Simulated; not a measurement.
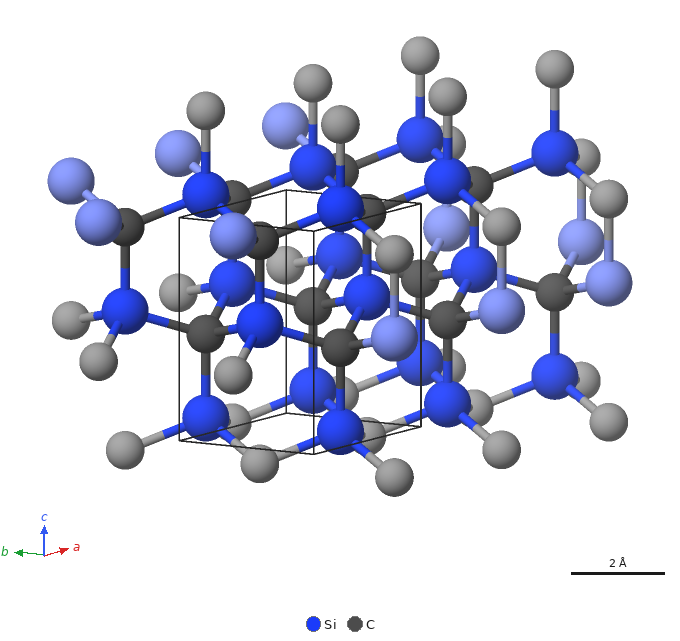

*The starting structure (ball-and-stick view of the cell of the calculation, repeated 3 × 2 × 1, seen at an oblique angle; neighbours outside the cell are drawn fainter).*

Near neighbours in the crystal (not all of them lie inside the picture): Si has 4 C at 1.88 to 1.90 Å; C has 4 Si at 1.88 to 1.90 Å.

Run report: SiC, geometry relaxation

The run: geometry relaxation of SiC (P6₃mc, 4 atoms in the cell). Method and program: DFT r2SCAN, scalar-relativistic, plane waves, PAW, no spin polarisation.

The structure derives from a Materials Project entry.

### Log
```
Engine: dft, x86_64-unknown-linux-gnu
Pseudopotentials: kind: paw
Pseudopotential: Si, paw, valence charge 4, recommended cutoff 500 eV (meta_gga), Si.paw
Pseudopotential: C, paw, valence charge 4, recommended cutoff 500 eV (meta_gga), C.paw
Functional definition: r2SCAN
  parameter k0 = 0.174
  parameter k1 = 0.065
  parameter a1 = 4.9479
  exchange = r2scan_x(k0 = k0, k1 = k1, a1 = a1)
  correlation = r2scan_c
Crystal: 4 atoms, lattice volume = 41.275 Å³
Basis set: ecut = 500 eV, 1099 PW (Γ), exchange–correlation on 96×96×160 points (64 copies of the dense FFT grid, shifted against one another)
Bands: 12, of which v1, the nominal top of the filled ones, is band 8 counted from 1 (7 counted from 0)
Symmetry: 12 space group operations
Space group: P63mc (ITA 186), of the structure as read, at distance tolerance 3.5e-5 Å
k-points: 76 of 864 (time reversal used)
Non-local potential: Si, projectors of the file, l = 0: 2, l = 1: 2, l = 2: 2
Non-local potential: C, projectors of the file, l = 0: 2, l = 1: 2, l = 2: 1
PAW form: soft (Blöchl's): semilocal exchange-correlation on the pseudo side does not see the compensation charge
PAW frozen core: Si, regenerated for the run's functional (the file was generated under x = pbe(κ = 0.804, μ = 0.2195149727645171), c = pbe(β = 0.06672455060314922))
PAW frozen core: C, regenerated for the run's functional (the file was generated under x = pbe(κ = 0.804, μ = 0.2195149727645171), c = pbe(β = 0.06672455060314922))
PAW one-centre angular grid: Si, 302 points (default); XC on 160 Gauss nodes
PAW one-centre angular grid: C, 302 points (default); XC on 239 of its mesh's 2573 points in the sphere
Initial density: superposition of atomic densities (neutral atoms: chi_scale 0, normalization atom), corrected by the library's trained network
Initial wavefunctions: pseudopotential atomic-orbital guess
Functional: x = r2scan, c = r2scan; τ floored in thin density (d = 2e-4 eV/Å³)
SCF iter   1: F=—  HF=-1782.561650 eV  |F-HF|=—  |Δ(HF+E_count)|=         —  Δρ=5.86e-3  dr2=9.15e-3  dr2_τ=3.92e-1  ethr=1.77e-3  ⟨swp⟩=5.9  Hψ=6345  notcnv=0
preconditioner: auto → none  [insulator: Δε(μ)=2.617 eV  Ē_g=12.771 eV  σ=0.020 eV  W_gap=1.00  n_scr=2 (ndim 8)  ℏωp=23.1 eV  f_vac=0.000  D(μ)=0.00/eV (n_scr^D=0)  ε∞_Penn≈4.3]
SCF iter   2: F=—  HF=-1782.651781 eV  |F-HF|=—  |Δ(HF+E_count)|=   9.01e-2  Δρ=4.03e-3  dr2=3.59e-3  dr2_τ=6.57e-5  ethr=5.72e-5  ⟨swp⟩=3.0  Hψ=2689  notcnv=0
SCF iter   3: F=—  HF=-1782.651687 eV  |F-HF|=—  |Δ(HF+E_count)|=   9.35e-5  Δρ=1.26e-3  dr2=5.76e-4  dr2_τ=1.04e-5  ethr=2.25e-5  ⟨swp⟩=2.0  Hψ=1785  notcnv=0
SCF iter   4: F=—  HF=-1782.651738 eV  |F-HF|=—  |Δ(HF+E_count)|=   5.06e-5  Δρ=1.84e-4  dr2=9.25e-6  dr2_τ=2.69e-6  ethr=3.60e-6  ⟨swp⟩=2.0  Hψ=1527  notcnv=0
SCF iter   5: F=—  HF=-1782.651734 eV  |F-HF|=—  |Δ(HF+E_count)|=   3.19e-6  Δρ=6.26e-5  dr2=9.96e-7  dr2_τ=3.98e-8  ethr=5.78e-8  ⟨swp⟩=2.0  Hψ=1480  notcnv=0
SCF iter   6: F=-1782.651735 eV  HF=-1782.651735 eV  |F-HF|=1.25e-8  |Δ(HF+E_count)|=   3.56e-7  Δρ=1.88e-5  dr2=9.39e-8  dr2_τ=1.10e-9  ethr=6.25e-10  ⟨swp⟩=6.4  Hψ=5787  notcnv=0
SCF 1 converged in 6 iterations: F = -1782.651735 eV  dr2 = 9.39e-8
  greatest PAW one-centre occupation: 0.659 electrons in one spin orbital (limit 2), on the C atom at site 3 (counted from 0), in its partial waves of l = 0
relax step   1: F+E_penalty+E_count = -1782.65173478 eV  Δ(F+E_penalty+E_count) = +0.000e0 eV  max|allowed force component| = 2.710e-4 eV/Å  Δτ_max = 0.0000 Å  P = +0.406 GPa  Ω = 41.275 Å³  (6 SCF iters, dr2 threshold 1.00e-7 eV, accepted)
Crystal: 4 atoms, lattice volume = 41.315 Å³
Initial density: handed on by an earlier stage of this run
Initial wavefunctions: those handed on with the density
iter 1 solved again at ethr=1.80e-7 eV; its pass at ethr=3.10e-3 eV (dr2=2.88e-5 eV) is discarded
SCF iter   1: F=—  HF=-1782.651802 eV  |F-HF|=—  |Δ(HF+E_count)|=         —  Δρ=2.27e-4  dr2=2.69e-5  dr2_τ=7.50e-6  ethr=1.80e-7  ⟨swp⟩=1.0  Hψ=5778  notcnv=0
preconditioner: auto → none  [insulator: Δε(μ)=2.648 eV  Ē_g=12.756 eV  σ=0.020 eV  W_gap=1.00  n_scr=2 (ndim 8)  ℏωp=23.1 eV  f_vac=0.000  D(μ)=0.00/eV (n_scr^D=0)  ε∞_Penn≈4.3]
SCF iter   2: F=—  HF=-1782.651803 eV  |F-HF|=—  |Δ(HF+E_count)|=   5.25e-7  Δρ=4.83e-5  dr2=6.47e-7  dr2_τ=5.72e-7  ethr=1.68e-7  ⟨swp⟩=2.0  Hψ=1472  notcnv=0
SCF iter   3: F=-1782.651803 eV  HF=-1782.651803 eV  |F-HF|=3.22e-8  |Δ(HF+E_count)|=   2.62e-7  Δρ=2.22e-5  dr2=1.51e-7  dr2_τ=4.20e-9  ethr=2.50e-9  ⟨swp⟩=9.1  Hψ=6608  notcnv=0
SCF 2 converged in 3 iterations: F = -1782.651803 eV  dr2 = 1.51e-7
relax step   2: F+E_penalty+E_count = -1782.65180332 eV  Δ(F+E_penalty+E_count) = -6.854e-5 eV  max|allowed force component| = 2.073e-4 eV/Å  Δτ_max = 0.0000 Å  P = +0.183 GPa  Ω = 41.315 Å³  energy of the carried Pulay correction = -5.074e-6 eV  (3 SCF iters, dr2 threshold 4.00e-7 eV, accepted)
Crystal: 4 atoms, lattice volume = 41.348 Å³
iter 1 solved again at ethr=1.28e-7 eV; its pass at ethr=3.10e-3 eV (dr2=2.06e-5 eV) is discarded
SCF iter   1: F=—  HF=-1782.651817 eV  |F-HF|=—  |Δ(HF+E_count)|=         —  Δρ=1.90e-4  dr2=1.92e-5  dr2_τ=5.32e-6  ethr=1.28e-7  ⟨swp⟩=1.0  Hψ=5783  notcnv=0
preconditioner: auto → none  [insulator: Δε(μ)=2.649 eV  Ē_g=12.750 eV  σ=0.020 eV  W_gap=1.00  n_scr=2 (ndim 8)  ℏωp=23.1 eV  f_vac=0.000  D(μ)=0.00/eV (n_scr^D=0)  ε∞_Penn≈4.3]
SCF iter   2: F=—  HF=-1782.651818 eV  |F-HF|=—  |Δ(HF+E_count)|=   7.21e-7  Δρ=4.63e-5  dr2=6.48e-7  dr2_τ=3.91e-7  ethr=1.20e-7  ⟨swp⟩=2.0  Hψ=1469  notcnv=0
SCF iter   3: F=—  HF=-1782.651818 eV  |F-HF|=—  |Δ(HF+E_count)|=   1.97e-7  Δρ=2.04e-5  dr2=1.36e-7  dr2_τ=4.36e-9  ethr=5.59e-10  ⟨swp⟩=9.1  Hψ=6588  notcnv=0
SCF iter   4: F=-1782.651818 eV  HF=-1782.651818 eV  |F-HF|=8.13e-10  |Δ(HF+E_count)|=   3.33e-8  Δρ=2.54e-6  dr2=1.93e-9  dr2_τ=1.17e-10  ethr=5.59e-10  ⟨swp⟩=7.9  Hψ=5095  notcnv=0
SCF 3 converged in 4 iterations: F = -1782.651818 eV  dr2 = 1.93e-9
relax step   3: F+E_penalty+E_count = -1782.65181820 eV  Δ(F+E_penalty+E_count) = -1.488e-5 eV  max|allowed force component| = 9.396e-5 eV/Å  Δτ_max = 0.0000 Å  P = +0.000 GPa  Ω = 41.348 Å³  energy of the carried Pulay correction = -9.277e-6 eV  (4 SCF iters, dr2 threshold 8.94e-8 eV, accepted)
Initial wavefunctions: pseudopotential atomic-orbital guess (no wavefunctions were taken with the density)
iter 1 solved again at ethr=4.20e-8 eV; its pass at ethr=3.10e-3 eV (dr2=6.73e-6 eV) is discarded
SCF iter   1: F=—  HF=-1782.651828 eV  |F-HF|=—  |Δ(HF+E_count)|=         —  Δρ=3.31e-6  dr2=2.03e-9  dr2_τ=4.45e-10  ethr=4.20e-8  ⟨swp⟩=3.3  Hψ=9028  notcnv=0
preconditioner: auto → none  [insulator: Δε(μ)=2.652 eV  Ē_g=12.751 eV  σ=0.020 eV  W_gap=1.00  n_scr=2 (ndim 8)  ℏωp=23.1 eV  f_vac=0.000  D(μ)=0.00/eV (n_scr^D=0)  ε∞_Penn≈4.3]
SCF iter   2: F=—  HF=-1782.651828 eV  |F-HF|=—  |Δ(HF+E_count)|=   3.22e-7  Δρ=1.20e-6  dr2=1.60e-10  dr2_τ=2.41e-11  ethr=1.27e-11  ⟨swp⟩=2.9  Hψ=1755  notcnv=0
SCF iter   3: F=-1782.651828 eV  HF=-1782.651828 eV  |F-HF|=8.78e-11  |Δ(HF+E_count)|=  2.85e-10  Δρ=5.85e-7  dr2=3.26e-11  dr2_τ=1.05e-11  ethr=1.00e-12  ⟨swp⟩=6.9  Hψ=4996  notcnv=0
SCF 4 converged in 3 iterations: F = -1782.651828 eV  dr2 = 3.26e-11
  greatest PAW one-centre occupation: 0.659 electrons in one spin orbital (limit 2), on the C atom at site 2 (counted from 0), in its partial waves of l = 0
relax step   4: F+E_penalty+E_count = -1782.65182804 eV  Δ(F+E_penalty+E_count) = -9.835e-6 eV  max|allowed force component| = 9.316e-5 eV/Å  Δτ_max = 0.0000 Å  P = +0.000 GPa  Ω = 41.348 Å³  stress off target by 1.14e-2 GPa  SCF on the basis re-selected at this cell (its energy is not comparable with the rows above)  (3 SCF iters)
```

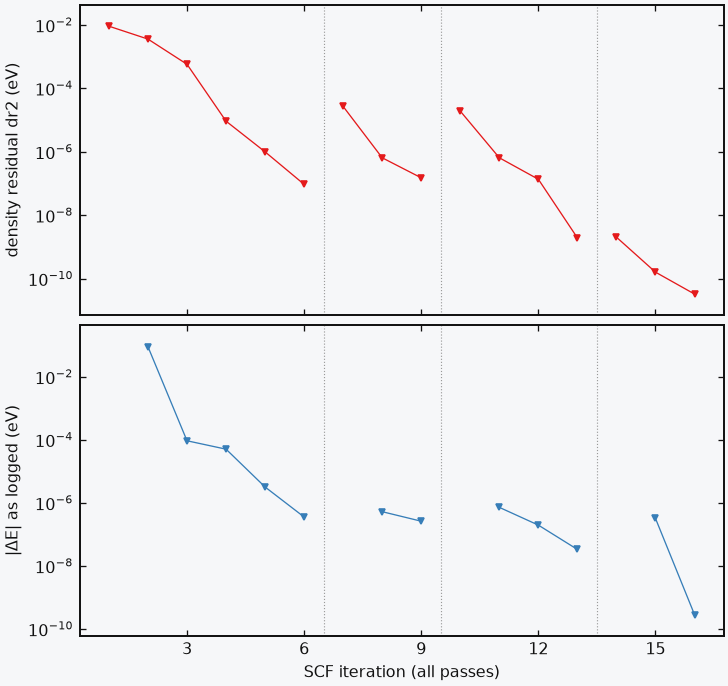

*Convergence of the self-consistent field: density residual dr2 and size of the energy change against the SCF iteration. The dotted lines part the SCF passes of the relaxation: geometry steps, rejected trials and re-solves on a re-selected basis.*

The passes take 6, 3, 4 and 3 iterations.

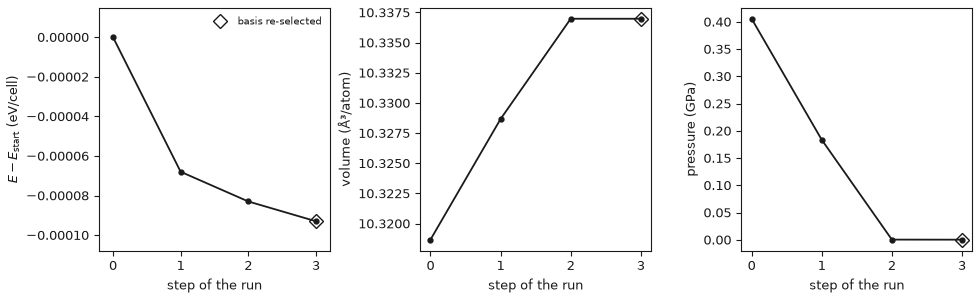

*Progress of the relaxation, step by step (the first geometry is step 0 here and step 1 in the log).*

The energy falls by 0.1 meV per cell of the calculation in 2 geometry steps. Largest force component: 0.00027 eV/Å at the start, under 0.0001 eV/Å at the end. The pressure goes from 0.41 to 0.00 GPa. No atom moves by more than 0.005 Å relative to the cell. The volume changes by +0.2 %, with a = b 3.074 → 3.075 Å (+0.1 %), c 5.045 → 5.048 Å (+0.1 %). The space group stays P6_3mc (No. 186). A last SCF at the same geometry on a re-selected plane-wave basis shifts the energy by next to nothing (0.0 meV per cell of the calculation). (Atoms are counted from 1 in the order of the input.)

```
basis re-selected at this cell: Δ(F+E_penalty+E_count) = -9.835e-6 eV, ΔP = -0.000 GPa vs the last step (what re-selecting the basis moved, of the pressure what is left beyond the Pulay correction that the steps carried, after the strain that the cell walked since its last selection, with what the two solves' SCF thresholds leave and, on support functions, any second-order correction that the steps lacked; it is no measure of the basis error at this ecutwfc). This SCF's stress stands 1.14e-2 GPa from its target on what of the cell is left free (relax.cell.stress_tol is 5.00e-2 GPa) and its largest allowed force component is 9.32e-5 eV/Å (relax.f_tol is 5.00e-3 eV/Å): within both
SCF converged after 3 iterations
Free energy (F): -1782.651828 eV
Harris-Foulkes:  -1782.651828 eV  (|F-HF|=8.78e-11)
Internal energy: -1782.651828 eV  (E = F + TS)
E sigma→0 (E₀):  -1782.651828 eV
Fermi energy:    10.851219 eV
--- Per-component energies (eV) ---
  E_band       = 51.172737
  E_kinetic    = 272.222388
  E_local      = -208.962968  (includes V_loc(G=0)·N_el)
  E_nonlocal   = 100.682424
  E_hartree    = 65.869342
  E_xc         = -202.782679
  E_vxc        = -237.377059  (∫ρ·V_xc dr)
  E_paw        = -1240.568587  (= ΣΔE_a)
  E_vpaw       = -18.273091  (= ΣTr[D̂ρ^β])
  E_aug_tail   = 0.000016  (compensation charges beyond the density's cutoff)
  E_vtau       = 11.142358  (kinetic-family band-sum trace: ∫τ·v_τ [+ j·A + Jᵃ·Aᵃ] dr)
  E_ewald      = -568.909351
  E_core_change = -0.202413  (= ΣΔE_core)
  E_smearing   = -0.000000  (= −TS)
  E_closure    = 0.000000  (closes the sum)
  Σ components = -1782.651828   (vs F -1782.651828, Δ=0.00e0)
--- Forces (eV/Å), atoms counted from 1 ---
  atom   1  Si    -0.00000000     0.00000000    -0.00009503
  atom   2  Si     0.00000000    -0.00000000    -0.00009503
  atom   3  C     -0.00000000     0.00000000     0.00009129
  atom   4  C      0.00000000    -0.00000000     0.00009129
  max |Σ_I F_I| component: 7.49e-6 eV/Å
--- Stress (GPa, compression-positive) ---
        0.006051      -0.000000       0.000000
       -0.000000       0.006051      -0.000000
        0.000000      -0.000000      -0.011400
  P = ⅓ Tr σ = 0.0002 GPa (0.002 kbar)
--- Band table (eV; the first three rows and the last of 76) ---
  k-point 0: bands = ["-6.8295", "-3.2023", "0.5324", "8.1429", "8.1429", "9.4123", "9.5254", "9.5254", "14.8910", "16.2740", "16.7163", "16.7163"]
  k-point 1: bands = ["-6.6888", "-3.7334", "1.2939", "8.2226", "8.2226", "8.6447", "9.4175", "9.4175", "15.0210", "16.7598", "16.7598", "16.8559"]
  k-point 2: bands = ["-6.2713", "-4.7009", "2.9374", "6.9134", "8.4484", "8.4484", "9.1354", "9.1354", "15.4036", "16.7718", "16.9649", "16.9649"]
  k-point 75: bands = ["-1.9750", "-1.9750", "1.5323", "1.5323", "3.6994", "3.6994", "7.7052", "7.7052", "15.1091", "15.1091", "16.0819", "16.0819"]
--- Relaxed structure (3 steps of the walk, 3 accepted, 1 SCFs on fresh bases) ---
  F+E_penalty+E_count = -1782.65182804 eV   max|allowed force component| = 9.316e-5 eV/Å   (the final SCF, on the basis selected at the relaxed cell)
  cell:  # Å, volume = 41.3479 Å³
    - [3.0752975744588844, 1.1875628022786691e-32, 2.8547182747083394e-35]
    - [-1.5376487872294422, 2.66328582367806, 5.877935417576652e-20]
    - [0.0, 1.1141444129018824e-19, 5.048341003804567]
  atoms:
    - { symbol: Si, position: [0.33333333333333326, 0.6666666666666665, 0.499601382721188] }
    - { symbol: Si, position: [0.6666666666666665, 0.33333333333333326, 0.9996013827211877] }
    - { symbol: C, position: [0.33333333333333326, 0.6666666666666665, 0.875398617278812] }
    - { symbol: C, position: [0.6666666666666665, 0.33333333333333326, 0.3753986172788121] }
```

### Trajectory as extended XYZ (Å, eV, eV/Å), 4 frames, from step=1 to step=4
```
4
Lattice="3.0735 0.0000 0.0000 -1.5368 2.6617 0.0000 0.0000 0.0000 5.0452" Properties=species:S:1:pos:R:3:forces:R:3 step=1 energy=-1782.65173 pressure_GPa=0.41
Si    0.0000    1.7745    2.5206    0.0000   0.0000  -0.0003
Si    1.5368    0.8872    5.0432    0.0000   0.0000  -0.0003
C     0.0000    1.7745    4.4166    0.0000   0.0000   0.0003
C     1.5368    0.8872    1.8940    0.0000   0.0000   0.0003
4
Lattice="3.0745 0.0000 0.0000 -1.5373 2.6626 0.0000 0.0000 0.0000 5.0468" Properties=species:S:1:pos:R:3:forces:R:3 step=2 energy=-1782.65180 pressure_GPa=0.18
Si    0.0000    1.7751    2.5214    0.0000   0.0000   0.0002
Si    1.5373    0.8875    5.0448    0.0000   0.0000   0.0002
C     0.0000    1.7751    4.4180    0.0000   0.0000  -0.0002
C     1.5373    0.8875    1.8946    0.0000   0.0000  -0.0002
4
Lattice="3.0753 0.0000 0.0000 -1.5376 2.6633 0.0000 0.0000 0.0000 5.0483" Properties=species:S:1:pos:R:3:forces:R:3 step=3 energy=-1782.65182 pressure_GPa=0.00
Si    0.0000    1.7755    2.5222    0.0000   0.0000  -0.0001
Si    1.5376    0.8878    5.0463    0.0000   0.0000  -0.0001
C     0.0000    1.7755    4.4193    0.0000   0.0000   0.0001
C     1.5376    0.8878    1.8951    0.0000   0.0000   0.0001
4
Lattice="3.0753 0.0000 0.0000 -1.5376 2.6633 0.0000 0.0000 0.0000 5.0483" Properties=species:S:1:pos:R:3:forces:R:3 step=4 energy=-1782.65183 pressure_GPa=0.00
Si    0.0000    1.7755    2.5222    0.0000   0.0000  -0.0001
Si    1.5376    0.8878    5.0463    0.0000   0.0000  -0.0001
C     0.0000    1.7755    4.4193    0.0000   0.0000   0.0001
C     1.5376    0.8878    1.8951    0.0000   0.0000   0.0001
```

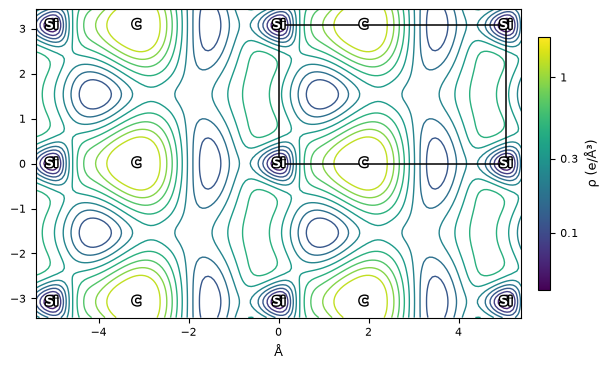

*Valence pseudo-density on the (11̄0) plane of the conventional cell.*

The section cuts through Si and C sites. Si–C (1.90 Å): the density is about 0.88 e/Å³ at the midpoint. Away from the nuclei the density in this plane falls to 0.09 e/Å³ at its lowest. The plotted fields are those of the smooth pseudo-waves, so they aren't physical inside the PAW spheres.

This output came from the following input.

### The input
```yaml
crystal:
  lattice:
    - [3.0735139282, 0.0, 0.0]
    - [-1.5367569641, 2.6617411407, 0.0]
    - [0.0, 0.0, 5.04524771]
  atoms:
    - { symbol: Si, position: [0.33333333, 0.66666667, 0.4996024] }
    - { symbol: Si, position: [0.66666667, 0.33333333, 0.9996024] }
    - { symbol: C, position: [0.33333333, 0.66666667, 0.8753976] }
    - { symbol: C, position: [0.66666667, 0.33333333, 0.3753976] }
basis:
  ecutwfc: 500
kpoints:
  mp_grid: { grid: [12, 12, 6] }
hamiltonian:
  xc: r2scan
scf:
  occupations: { method: gaussian, width: 0.02 }
output:
  forces: true
  stress: true
  eigenvalues: true
  write_density: true
  write_potential: true
  elf: true
  volumetric_format: npy
relax:
  adjacent_minimum: "off"
  f_tol: 0.005
  max_steps: 80
  cell: { stress_tol: 0.05 }
```

Run as:
```bash
dft run input.yaml --threads 1 --pin off --max-ram 2560MiB --backend cpu --events-out ev --progress --plain --runs-dir out
```

### Summary

| quantity | value |
| --- | --- |
| outcome | converged |
| space group (tolerance 0.01 Å) | P6₃mc (186) |
| electrons treated | 16 |
| free energy | −1782.6518 eV |
| Fermi energy | 10.851 eV |
| gap on the k-point mesh | 2.65 eV |
| pressure | 0.00 GPa |
| final volume | 41.35 Å³ |
| largest force (length of the vector) at the end | under 0.001 eV/Å |
| final cell | a = 3.075 Å, b = 3.075 Å, c = 5.048 Å, α = 90.00°, β = 90.00°, γ = 120.00° |
| hardware | 1 thread of Oxide Virtual Turin-like (Zen 5), 32 GiB of memory available, shared host |
| wall time | 40 s |
| peak memory | 0.51 GiB |
